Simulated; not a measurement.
Si

```cif
data_structure
_symmetry_space_group_name_H-M 'P 1'
_symmetry_Int_Tables_number 1
_cell_length_a 3.2538
_cell_length_b 3.2538
_cell_length_c 2.6407
_cell_angle_alpha 90.000
_cell_angle_beta 90.000
_cell_angle_gamma 90.000
_cell_volume 27.96
loop_
_atom_site_label
_atom_site_type_symbol
_atom_site_fract_x
_atom_site_fract_y
_atom_site_fract_z
_atom_site_occupancy
Si1 Si 0.00000 0.00000 0.00000 1
Si2 Si 0.50000 0.50000 0.50000 1
```

Space group I4/mmm; a cell that goes back to a database of computed crystals (as listed there, or changed since), not necessarily the ambient phase.

All numbers below come from DFT r2SCAN, scalar-relativistic, plane waves, PAW.

Predict the valence pseudo-density and electron localisation function between the atoms.

Si–Si (2.65 Å): the density is about 0.33 e/Å³ at the midpoint; the ELF peaks at about 0.75 between the atoms.

Does the calculation make it a metal, or give it a gap?

It is gapless in this calculation (a metal or semimetal).

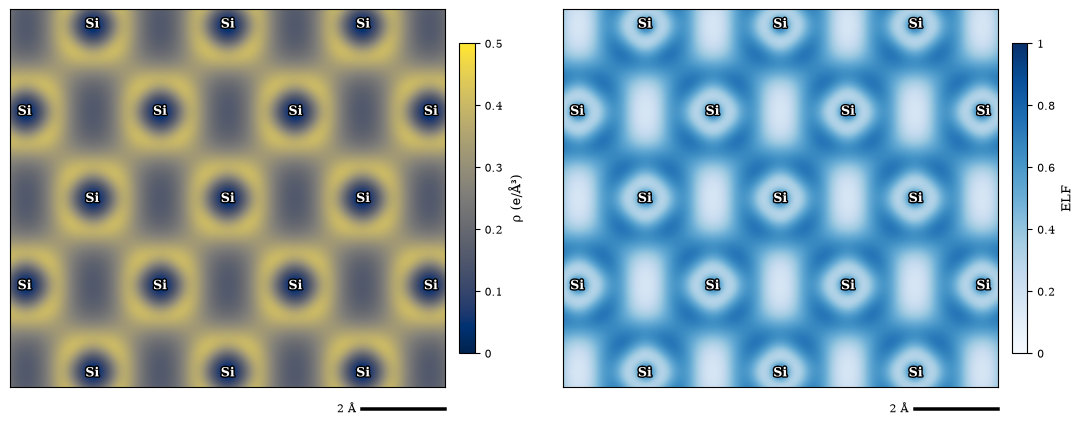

Computed valence pseudo-density and electron localisation function on the (101̄) plane of the conventional cell, in this order. 

In a PAW calculation such maps are meaningful between the atoms, not at the nuclei.

A run of the r2SCAN single point behind this took 7.4 s of wall time on one thread of Intel Xeon 6975P-C (Granite Rapids), with a peak memory of 0.46 GiB. Command: `dft run input.yaml --threads 1 --pin off --max-ram 2560MiB --backend cpu --events-out ev --progress --plain --runs-dir out`. The host was shared, so the time is rough. The program was a development build.
